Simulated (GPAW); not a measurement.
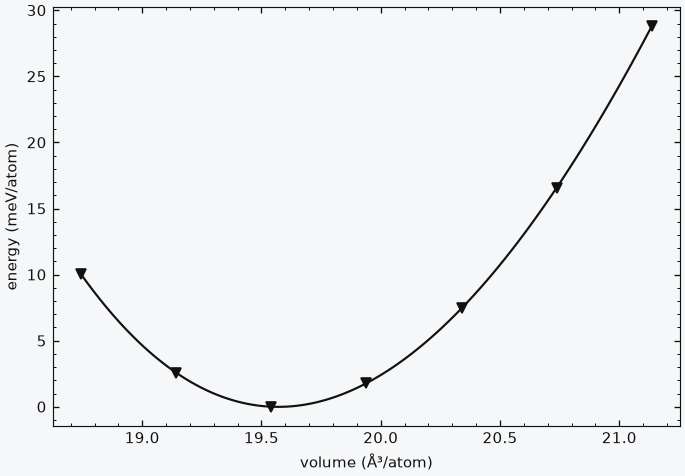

The figure shows the energy against volume.

Computed with GPAW 26.7.0: PAW DFT in plane waves, on a grid or in atomic orbitals, no spin polarisation; energies at scaled volumes of the given cell, shape and fractions fixed, counted from the fit's minimum, third-order Birch-Murnaghan fit. Level: PBEsol.

For which of these solids was it computed?
A. WS₂, P6_3/mmc (No. 194)
B. PbO, P4/nmm (No. 129)
C. Hf, P6_3/mmc (No. 194)

B, PbO: energy from 0.01 meV/atom to 28.79 meV/atom, V0 19.57 Å³/atom, B0 85 GPa. The others give: Hf, energy from 0.54 meV/atom to 61.20 meV/atom, V0 21.66 Å³/atom, B0 115 GPa; WS₂, energy from 0.11 meV/atom to 49.62 meV/atom, V0 17.94 Å³/atom, B0 167 GPa.

For Hf, limits of the calculation: the atomic fractions, and in a volume scan the shape, are frozen while scaling, which makes layered, chain and framework solids too stiff.

For PbO, limits of the calculation: spin-orbit coupling left out, heavy elements; the atomic fractions, and in a volume scan the shape, are frozen while scaling, which makes layered, chain and framework solids too stiff.

For WS₂, limits of the calculation: the atomic fractions, and in a volume scan the shape, are frozen while scaling, which makes layered, chain and framework solids too stiff.

Time and hardware: 3 timed runs behind this (PBEsol equation of state; inputs of 2 to 6 atoms) took 2.8 to 3.3 min of wall time each, on 1 to 4 threads or MPI ranks of Arm Neoverse V2 or Intel Xeon Platinum 8375C (Ice Lake). The hosts were shared with other jobs, which can slow a run.
